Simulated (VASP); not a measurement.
# Energy of Al₂Ru along an even scaling of the cell

System: Al₂Ru (I4/mmm, 3 atoms in the cell).
Method: Kohn-Sham DFT of a periodic cell, PBEsol, VASP PAW PBE potentials, recommended, no spin polarisation (VASP 6.6.1).

The 7 runs differ only in the geometry, by an even scaling of the cell at fixed fractional positions. The structure derives from a Materials Project entry.

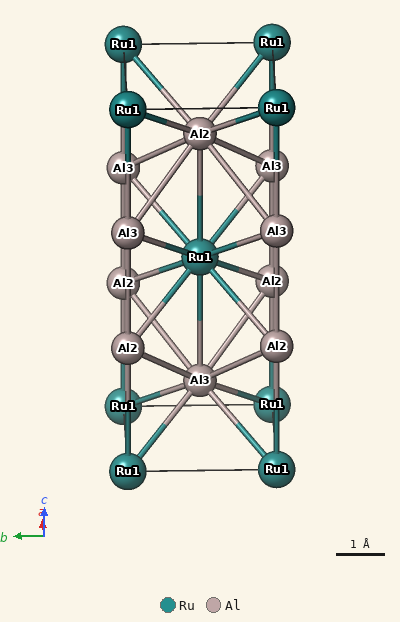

Figure 1. The structure of run 4 (ball-and-stick view of the cell 2 times as large as that of the calculation, set on its symmetry axes, seen at an oblique angle; atoms are numbered from 1 in the order of the input). An atom can appear more than once, as a periodic image.

**INCAR of run 4**
```
  PREC = Accurate
  ENCUT = 520
  EDIFF = 1E-7
  ISMEAR = -1
  SIGMA = 0.05
  LREAL = False
  LASPH = True
  NELM = 80
  ALGO = Normal
  ISIF = 2
  LWAVE = False
  LCHARG = False
  GGA = PS
  NBANDS = 17
```

**KPOINTS of run 4**
```
regular mesh
0
Gamma
  12 12 12
```

**POSCAR of run 4**
```
Al2Ru
1.0
   -1.5604216200      1.5604216200      4.2218055900
    1.5604216200     -1.5604216200      4.2218055900
    1.5604216200      1.5604216200     -4.2218055900
Ru Al
1 2
Direct
    0.0000000000      0.0000000000      0.0000000000
    0.3407978100      0.3407978100      0.0000000000
    0.6592021900      0.6592021900      0.0000000000
```

Command:
```bash
cat potpaw_PBE.64/Ru_pv/POTCAR potpaw_PBE.64/Al/POTCAR > POTCAR
mpirun -np 1 vasp_std > vasp.out
```

Lattice vectors (Å) and fractional positions of run 4:
```
  -1.560422    1.560422    4.221806
   1.560422   -1.560422    4.221806
   1.560422    1.560422   -4.221806
Ru  0.000000  0.000000  0.000000
Al  0.340798  0.340798 -0.000000
Al  0.659202  0.659202  0.000000
```

Run 2 differs from it as follows:
```diff
-   -1.5604216200      1.5604216200      4.2218055900
-    1.5604216200     -1.5604216200      4.2218055900
-    1.5604216200      1.5604216200     -4.2218055900
+   -1.5393322561      1.5393322561      4.1647471686
+    1.5393322561     -1.5393322561      4.1647471686
+    1.5393322561      1.5393322561     -4.1647471686
```

**Results, with one run withheld**

```csv
run,volume per atom (Å³),"free energy per atom, from the lowest run given (meV)",pressure (GPa)
1,12.884,29.64,12.51
2,13.158,?,?
3,13.432,2.69,3.48
4,13.706,0.00,−0.36
5,13.980,3.54,−3.81
6,14.255,12.67,−6.90
7,14.529,26.82,−9.68
```

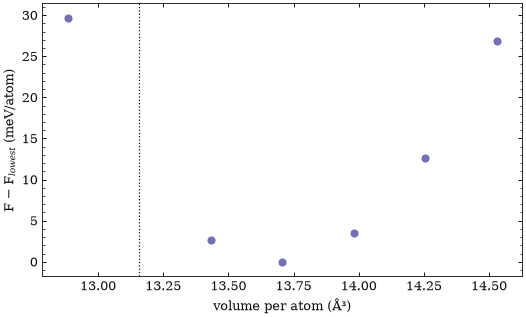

Figure 2. Free energy per atom of the runs given; the dotted line marks run 2.

What should run 2 give?

A cubic polynomial in V^(−2/3) (the Birch–Murnaghan form), fitted to the 6 runs given, misses them by at most 0.01 meV per atom. With x = V^(−2/3) − 0.17398 Å⁻², it reads F = 0.37069 − 947.39 x + 5.7376e+05 x² + 6.4102e+05 x³ (meV per atom). At run 2 it gives 12.31 meV per atom, and the run itself gives 12.31. The slope of the fit gives a pressure −dF/dV of 7.80 GPa there, and the run prints 7.75 GPa. The fit has its minimum at 13.683 Å³ per atom, where V d²F/dV² gives 183 GPa. Cell shape and fractional positions are held, so this is the stiffness under even scaling; the relaxed bulk modulus wasn't computed.

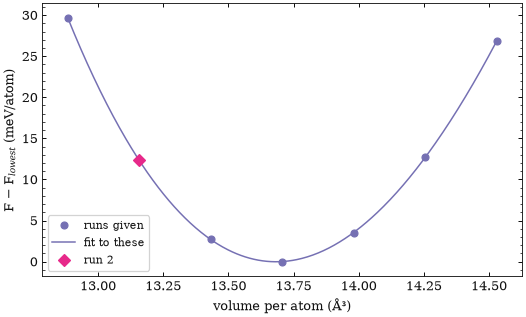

Figure 3. The fit and the withheld run.

**OSZICAR and lines of OUTCAR (run 2)**
```
N       E                     dE             d eps       ncg     rms          rms(c)
DAV:   1     0.120078380441E+03    0.12008E+03   -0.10711E+04  5654   0.110E+03
DAV:   2    -0.188805066025E+02   -0.13896E+03   -0.13481E+03  6376   0.288E+02
DAV:   3    -0.212778184658E+02   -0.23973E+01   -0.23849E+01  6851   0.388E+01
DAV:   4    -0.212975605678E+02   -0.19742E-01   -0.19735E-01  6653   0.363E+00
DAV:   5    -0.212980041981E+02   -0.44363E-03   -0.44361E-03  7182   0.500E-01    0.149E+01
DAV:   6    -0.206434425906E+02    0.65456E+00   -0.64730E+00  5838   0.219E+01    0.376E+00
DAV:   7    -0.203587834712E+02    0.28466E+00   -0.15226E+00  5819   0.105E+01    0.315E+00
DAV:   8    -0.202968958835E+02    0.61888E-01   -0.12648E-01  6289   0.326E+00    0.546E-01
DAV:   9    -0.202929341711E+02    0.39617E-02   -0.44807E-03  7029   0.415E-01    0.266E-01
DAV:  10    -0.202927597960E+02    0.17438E-03   -0.85599E-04  6351   0.255E-01    0.827E-02
DAV:  11    -0.202927249420E+02    0.34854E-04   -0.26699E-04  6162   0.149E-01    0.435E-02
DAV:  12    -0.202927200013E+02    0.49408E-05   -0.22330E-05  7113   0.432E-02    0.445E-03
DAV:  13    -0.202927197112E+02    0.29005E-06   -0.58839E-07  7618   0.592E-03    0.148E-03
DAV:  14    -0.202927196746E+02    0.36620E-07   -0.27407E-08  3811   0.127E-03
   1 F= -.20292720E+02 E0= -.20291783E+02  d E =-.187242E-02
[... from OUTCAR:]
  free energy    TOTEN  =       -20.29271967 eV
  energy without entropy =      -20.29084725  energy(sigma->0) =      -20.29178346
 E-fermi :  11.0817     XC(G=0): -12.2144     alpha+bet :-19.3223
  free  energy   TOTEN  =       -20.2927196746 eV
  energy  without entropy=      -20.2908472499  energy(sigma->0) =      -20.29178346
```

Wall-clock times with 3 atoms in the input: PBEsol single point, 62 s; PBEsol equation of state (6 runs), 61 to 74 s each. They ran on one MPI rank of Intel Xeon 6975P-C (Granite Rapids). The times give a sense of scale, and aren't a controlled comparison. The hosts were shared with other jobs.
